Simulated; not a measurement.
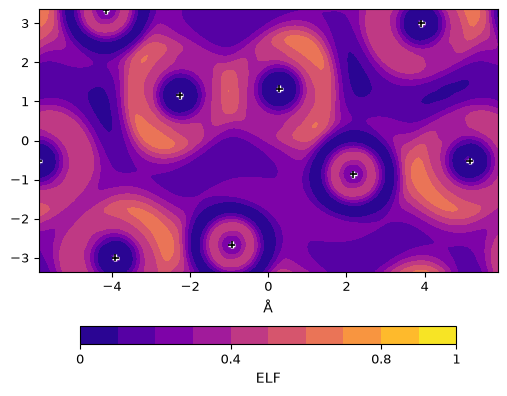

The electron localisation function on a plane through atoms (crosses mark nuclei in the plane).

Level of theory: Kohn-Sham DFT of a periodic cell, LDA, built-in PAW.

Candidates:
A. MgGe2, a = 11.04 Å, b = 3.70 Å, c = 6.82 Å, α = 90.00°, β = 118.17°, γ = 90.00°. Space group C2/m; a cell that goes back to a database of computed crystals (as listed there, or changed since), not necessarily the ambient phase; computed pressure about −4 GPa in this cell.
B. MoS2, a = 3.16 Å, b = 3.16 Å, c = 18.45 Å, α = 90.00°, β = 90.00°, γ = 120.00°. Space group R3m; computed pressure about −2 GPa in this cell.

Which system is this?

Answer. Candidate A: MgGe2 on the (010) plane of the conventional cell, which holds Ge and Mg. Ge–Ge (2.55 Å): the ELF peaks at about 0.60 between the atoms. Mg–Ge (2.89 Å): the ELF peaks at about 0.60 in the valence shell of Ge, 1.3 Å from its nucleus, and is about 0.55 at the midpoint.

Timing: of two timed runs behind this (LDA band structure; inputs of 3 to 6 atoms), the shorter took 4.8 s of wall time and the longer 1.8 min, on 2 threads of AMD EPYC 7R43 (Zen 3) or Intel Xeon Platinum 8488C (Sapphire Rapids). The hosts were shared, and the program was a development build.
